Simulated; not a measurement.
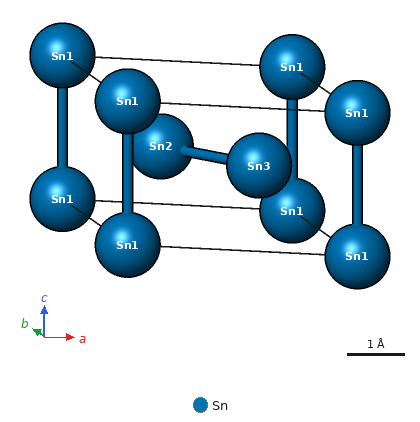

**Figure 1.** The structure as given in the input (ball-and-stick view of the cell of the calculation, seen slightly off an axis; atoms are numbered from 1 in the order of the input).

## From Sn to Mn

System: Sn (P6/mmm, 3 atoms in the cell).
Method of run A: DFT PBE, scalar-relativistic, plane waves, PAW, no spin polarisation.
System of run B: Mn (P6/mmm, 3 atoms in the cell).

On run A: The structure was made by swapping elements on the sites of another compound; it need not be a known phase. On run B: The structure was made by swapping elements on the sites of another compound; it need not be a known phase. It belongs to a series of runs on one base structure; here: Ti -> Mn on all its sites, cell and atoms relaxed. Text and figures count atoms from 1; the logs count them from 0 in places.

**The input, run A**
```yaml
crystal:
  lattice:
    - [4.1587154108, 0.0, 0.0]
    - [-2.0793577054, 3.6015531929, 0.0]
    - [0.0, 0.0, 2.5719197868]
  atoms:
    - { symbol: Sn, position: [0.0, 0.0, 0.0] }
    - { symbol: Sn, position: [0.3333333333, 0.6666666667, 0.5] }
    - { symbol: Sn, position: [0.6666666667, 0.3333333333, 0.5] }
basis:
  ecutwfc: 420
kpoints:
  mp_grid: { grid: [6, 6, 8] }
hamiltonian:
  xc: pbe
scf:
  occupations: { method: gaussian, width: 0.1 }
output:
  forces: true
  stress: true
  eigenvalues: true
relax:
  adjacent_minimum: "off"
  f_tol: 0.05
  max_steps: 60
  cell: { stress_tol: 0.5 }
```

Command:
```bash
dft run input.yaml --threads 1 --pin off --max-ram 2560MiB --backend cpu --events-out ev --progress --plain --runs-dir out
```

Hardware: 1 thread of Intel Xeon @ 2.90GHz (Ice Lake), 32 GiB of memory available, shared host.

**Output, shortened to warnings, some set-up lines, iterations and results (run A)**
```
Basis set: ecut = 420 eV, 747 PW (Γ), exchange–correlation on 60×60×36 points (8 copies of the dense FFT grid, shifted against one another)
Symmetry: 24 space group operations
k-points: 35 of 288
Initial density: superposition of atomic densities (neutral atoms: chi_scale 0, normalization atom), corrected by the library's trained network
[...]
SCF iter   1: F=—  HF=-18056.571568 eV  |F-HF|=—  |Δ(HF+E_count)|=         —  Δρ=1.64e-2  dr2=5.75e-2  ethr=1.77e-3  ⟨swp⟩=10.0  Hψ=5592  notcnv=0
SCF iter   2: F=—  HF=-18056.556519 eV  |F-HF|=—  |Δ(HF+E_count)|=   1.50e-2  Δρ=6.70e-3  dr2=7.82e-3  ethr=1.37e-4  ⟨swp⟩=3.0  Hψ=1681  notcnv=0  defer=20
SCF iter   3: F=—  HF=-18056.555075 eV  |F-HF|=—  |Δ(HF+E_count)|=   1.44e-3  Δρ=1.56e-3  dr2=1.46e-3  ethr=1.86e-5  ⟨swp⟩=2.2  Hψ=1423  notcnv=0  defer=20
SCF iter   4: F=—  HF=-18056.554510 eV  |F-HF|=—  |Δ(HF+E_count)|=   5.65e-4  Δρ=2.83e-4  dr2=3.25e-5  ethr=3.47e-6  ⟨swp⟩=2.4  Hψ=1566  notcnv=0  defer=20
SCF iter   5: F=—  HF=-18056.554515 eV  |F-HF|=—  |Δ(HF+E_count)|=   5.24e-6  Δρ=4.43e-5  dr2=4.54e-7  ethr=7.74e-8  ⟨swp⟩=2.5  Hψ=1235  notcnv=0  defer=20
[... 68 lines ...]
SCF iter   2: F=—  HF=-18072.472750 eV  |F-HF|=—  |Δ(HF+E_count)|=   2.82e-8  Δρ=5.90e-5  dr2=5.10e-7  ethr=4.87e-9  ⟨swp⟩=2.0  Hψ=1651  notcnv=0
SCF iter   3: F=—  HF=-18072.472751 eV  |F-HF|=—  |Δ(HF+E_count)|=   1.04e-6  Δρ=1.57e-5  dr2=8.07e-8  ethr=1.22e-9  ⟨swp⟩=2.0  Hψ=1653  notcnv=0
SCF iter   4: F=-18072.472751 eV  HF=-18072.472751 eV  |F-HF|=1.16e-10  |Δ(HF+E_count)|=   4.88e-8  Δρ=1.41e-6  dr2=1.65e-9  ethr=7.14e-12  ⟨swp⟩=4.5  Hψ=4208  notcnv=0
SCF 11 converged in 4 iterations: F = -18072.472751 eV  dr2 = 1.65e-9
relax step  11: F+E_penalty+E_count = -18072.47275135 eV  Δ(F+E_penalty+E_count) = -2.175e-3 eV  max|allowed force component| = 2.776e-17 eV/Å  Δτ_max = 0.0000 Å  P = +0.061 …
basis re-selected at this cell: Δ(F+E_penalty+E_count) = -2.175e-3 eV, ΔP = -0.030 GPa vs the last step (what re-selecting the basis moved, of the pressure what is left beyond the Pulay correction that the steps carried, after the strain that the cell walked since its last selection, with what the …
SCF converged after 4 iterations
Free energy (F): -18072.472751 eV
Harris-Foulkes:  -18072.472751 eV  (|F-HF|=1.16e-10)
Internal energy: -18072.465836 eV  (E = F + TS)
E sigma→0 (E₀):  -18072.469293 eV
Entropy (-TS):   -0.006916 eV (-2.305 meV/atom)
Fermi energy:    10.519294 eV
--- Per-component energies (eV) ---
  E_band       = -255.550555
  E_kinetic    = 557.295189
  E_local      = -2525.870881  (includes V_loc(G=0)·N_el)
  E_nonlocal   = -98.068621
  E_hartree    = 1579.205835
  E_xc         = -1148.295437
  E_vxc        = -288.461874  (∫ρ·V_xc dr)
  E_paw        = -12404.634989  (= ΣΔE_a)
  E_vpaw       = -1058.853924  (= ΣTr[D̂ρ^β])
  E_aug_tail   = -0.000001  (compensation charges beyond the density's cutoff)
  E_ewald      = -4032.096930
  E_smearing   = -0.006916  (= −TS)
  E_closure    = 0.000000  (closes the sum)
  Σ components = -18072.472751   (vs F -18072.472751, Δ=0.00e0)
--- Forces (eV/Å), atoms counted from 1 ---
  atom   1  Sn     0.00000000    -0.00000000     0.00000000
  atom   2  Sn    -0.00000000     0.00000000     0.00000000
  atom   3  Sn     0.00000000    -0.00000000    -0.00000000
  max |Σ_I F_I| component: 1.39e-17 eV/Å
--- Stress (GPa, compression-positive) ---
        0.106572       0.000000      -0.000000
       -0.000000       0.106572      -0.000000
       -0.000000      -0.000000      -0.030632
  P = ⅓ Tr σ = 0.0608 GPa (0.608 kbar)
--- Relaxed structure (9 steps of the walk, 9 accepted, 2 SCFs on fresh bases) ---
  F+E_penalty+E_count = -18072.47275135 eV   max|allowed force component| = 2.776e-17 eV/Å   (the final SCF, on the basis selected at the relaxed cell)
  cell:  # Å, volume = 83.2820 Å³
    - [5.456322667870794, 3.92364175731028e-33, 0.0]
    - [-2.728161333935397, 4.72531404162099, 3.784900603888481e-17]
    - [0.0, 2.7028507515737337e-17, 3.230133276807462]
  atoms:
[...]
```

For run B the input was changed thus:
```diff
-    - { symbol: Sn, position: [0.0, 0.0, 0.0] }
-    - { symbol: Sn, position: [0.3333333333, 0.6666666667, 0.5] }
-    - { symbol: Sn, position: [0.6666666667, 0.3333333333, 0.5] }
+    - { symbol: Mn, position: [0.0, 0.0, 0.0], spin: 2.83 }
+    - { symbol: Mn, position: [0.3333333333, 0.6666666667, 0.5], spin: -1.08 }
+    - { symbol: Mn, position: [0.6666666667, 0.3333333333, 0.5], spin: -1.08 }
+  populations: true
+magnetization:
+  spin_polarized: true
```

What does this change do to the results?

The total energies belong to different systems, so their difference says nothing on which is more stable or more accurate. The volume per atom goes from 27.76 to 10.77 Å³. With spin allowed, the absolute moment of the cell comes to 0.00 μB. The SCF takes 94 iterations over all geometry steps against 56. On the same kind of shared host run B took about 1.8 times as long. The two runs start from different initial densities, which also moves the count.

**Output, shortened to warnings, some set-up lines, iterations and results (run B)**
```
WARN: the starting moments were not kept: the SCF closed with an absolute magnetisation of 5.4e-5 μB, where they sum to 4.99 μB in size (3 sites). That is at most 0.1 of that sum. Measured as dr2_m measures the in/out step, that magnetisation stands 1.6e-9 eV from none, at or under the dr2_threshold of 3.0e-7 eV: it is no larger than a step whose dr2_m would equal this threshold. The system may …
Basis set: ecut = 420 eV, 747 PW (Γ), exchange–correlation on 60×60×36 points (8 copies of the dense FFT grid, shifted against one another)
Symmetry: 24 space group operations
k-points: 35 of 288
Initial density: superposition of atomic densities (chi_scale 0.1, normalization cell)
[...]
SCF iter   1: F=—  HF=-11696.301718 eV  |F-HF|=—  |Δ(HF+E_count)|=         —  Δρ=6.71e-2 (↑6.71e-2 ↓5.71e-2)  dr2=3.87e0  dr2_m=1.79e-1  M=0.446 μB ∫|m|=4.410 μB  β_m=0.30  …
SCF iter   2: F=—  HF=-11694.533300 eV  |F-HF|=—  |Δ(HF+E_count)|=    1.77e0  Δρ=2.95e-2 (↑2.95e-2 ↓1.94e-2)  dr2=6.10e-1  dr2_m=4.81e-2  M=0.484 μB ∫|m|=4.543 μB  β_m=0.38  …
SCF iter   3: F=—  HF=-11694.920126 eV  |F-HF|=—  |Δ(HF+E_count)|=   3.87e-1  Δρ=1.44e-2 (↑1.44e-2 ↓8.53e-3)  dr2=5.37e-2  dr2_m=1.78e-2  M=0.550 μB ∫|m|=4.622 μB  β_m=0.54  …
SCF iter   4: F=—  HF=-11695.485522 eV  |F-HF|=—  |Δ(HF+E_count)|=         —  Δρ=2.03e-2 (↑1.54e-2 ↓2.03e-2)  dr2=4.64e-1  dr2_m=1.68e-2  M=0.455 μB ∫|m|=4.688 μB  β_m=0.54  …
SCF iter   5: F=—  HF=-11695.813449 eV  |F-HF|=—  |Δ(HF+E_count)|=   3.28e-1  Δρ=3.91e-2 (↑3.91e-2 ↓3.72e-2)  dr2=2.11e0  dr2_m=6.39e-2  M=0.777 μB ∫|m|=4.515 μB  β_m=0.36  …
[... 98 lines ...]
SCF iter   8: F=—  HF=-11696.231794 eV  |F-HF|=—  |Δ(HF+E_count)|=   2.95e-8  Δρ=4.66e-7 (↑4.66e-7 ↓3.41e-7)  dr2=1.91e-10  dr2_m=1.25e-12  M=-0.000 μB ∫|m|=0.000 μB  …
SCF iter   9: F=—  HF=-11696.231794 eV  |F-HF|=—  |Δ(HF+E_count)|=  2.00e-10  Δρ=2.75e-7 (↑2.75e-7 ↓9.09e-8)  dr2=4.35e-11  dr2_m=3.58e-12  M=-0.000 μB ∫|m|=0.000 μB  …
SCF iter  10: F=-11696.231794 eV  HF=-11696.231794 eV  |F-HF|=3.02e-10  |Δ(HF+E_count)|=  6.91e-11  Δρ=4.67e-7 (↑4.67e-7 ↓4.26e-7)  dr2=3.18e-10  dr2_m=1.24e-13  M=-0.000 μB …
SCF 7 converged in 10 iterations: F = -11696.231794 eV  dr2 = 3.18e-10
relax step   7: F+E_penalty+E_count = -11696.23179387 eV  Δ(F+E_penalty+E_count) = +1.970e-3 eV  max|allowed force component| = 6.168e-17 eV/Å  Δτ_max = 0.0000 Å  P = -0.034 …
basis re-selected at this cell: Δ(F+E_penalty+E_count) = +1.970e-3 eV, ΔP = +0.017 GPa vs the last step (what re-selecting the basis moved, of the pressure what is left beyond the Pulay correction that the steps carried, after the strain that the cell walked since its last selection, with what the …
SCF converged after 10 iterations
Magnetization: -0.0000 μB (22.5000 up, 22.5000 down)
Absolute magnetization: 0.0000 μB (∫|ρ↑−ρ↓|, with the PAW one-centre terms)
Spin contamination: 0.0000 ħ² per cell (⟨S²⟩ above its minimum at these occupations)
Per-site moments (μB) at R_I (Å): [(-3.176056116369765e-6, 1.0145532621862745), (1.0714214448572375e-6, 0.927634234061582), (1.0714214450185907e-6, 0.927634234061582)]
Free energy (F): -11696.231794 eV
Harris-Foulkes:  -11696.231794 eV  (|F-HF|=3.02e-10)
Internal energy: -11696.217729 eV  (E = F + TS)
E sigma→0 (E₀):  -11696.224762 eV
Entropy (-TS):   -0.014064 eV (-4.688 meV/atom)
Fermi energy:    20.205977 eV
--- Per-component energies (eV) ---
  E_band       = -473.573328
  E_kinetic    = 927.277954
  E_local      = -4722.907986  (includes V_loc(G=0)·N_el)
  E_nonlocal   = 710.210716
  E_hartree    = 1968.769891
  E_xc         = -347.554910
  E_vxc        = -445.437158  (∫ρ·V_xc dr)
  E_paw        = -3889.867677  (= ΣΔE_a)
  E_vpaw       = -880.256452  (= ΣTr[D̂ρ^β])
  E_aug_tail   = -0.000026  (compensation charges beyond the density's cutoff)
  E_ewald      = -6342.145690
  E_smearing   = -0.014064  (= −TS)
  E_closure    = -0.000000  (closes the sum)
  Σ components = -11696.231794   (vs F -11696.231794, Δ=0.00e0)
--- Forces (eV/Å), atoms counted from 1 ---
  atom   1  Mn     0.00000000    -0.00000000     0.00000000
  atom   2  Mn     0.00000000    -0.00000000    -0.00000000
  atom   3  Mn     0.00000000     0.00000000     0.00000000
  max |Σ_I F_I| component: 1.11e-16 eV/Å
--- Stress (GPa, compression-positive) ---
       -0.052921       0.000000       0.000000
        0.000000      -0.052921       0.000000
        0.000000       0.000000       0.004557
  P = ⅓ Tr σ = -0.0338 GPa (-0.338 kbar)
[...]
```

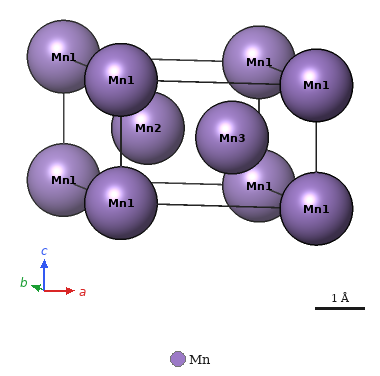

**Figure 2.** The input structure of run B (spheres-only view of the cell of the calculation, seen slightly off an axis; atoms are numbered from 1 in the order of the input).

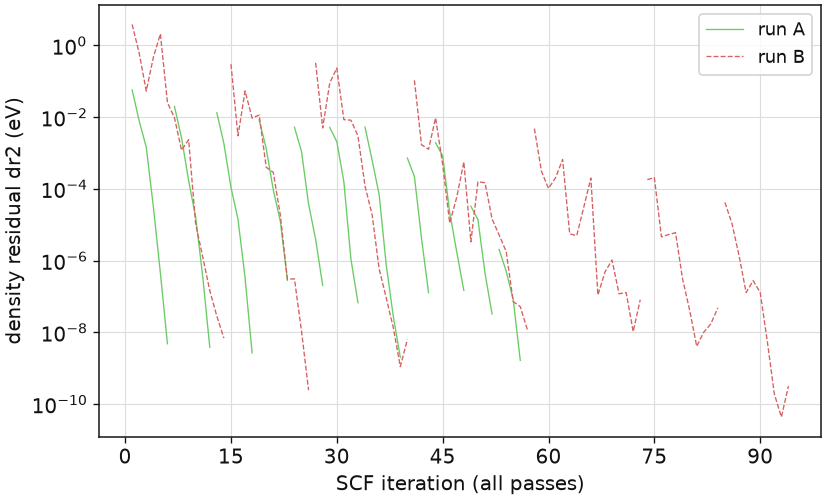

**Figure 3.** Convergence of the two runs: density residual dr2 against the SCF iteration. A break in a curve parts two SCF passes. Run A takes 56 iterations in all, and run B takes 94.

**The two runs side by side**

```tsv
quantity	run A	run B
outcome	converged	converged
free energy per atom (eV)	−6024.1576	−3898.7439
energy per atom, smearing taken to zero (eV)	−6024.1564	−3898.7416
gap on the mesh (eV)	0.00	0.00
pressure (GPa)	0.06	−0.03
volume per atom (Å³)	27.76	10.77
largest force (eV/Å)	0.000	0.000
SCF iterations	56	94
irreducible k-points	35	35
net moment of the cell (μB)	–	0.00
absolute moment of the cell (μB)	–	0.00
wall time (shared host)	28 s	49 s
```

For run B: Warnings: starting moments were lost or changed.
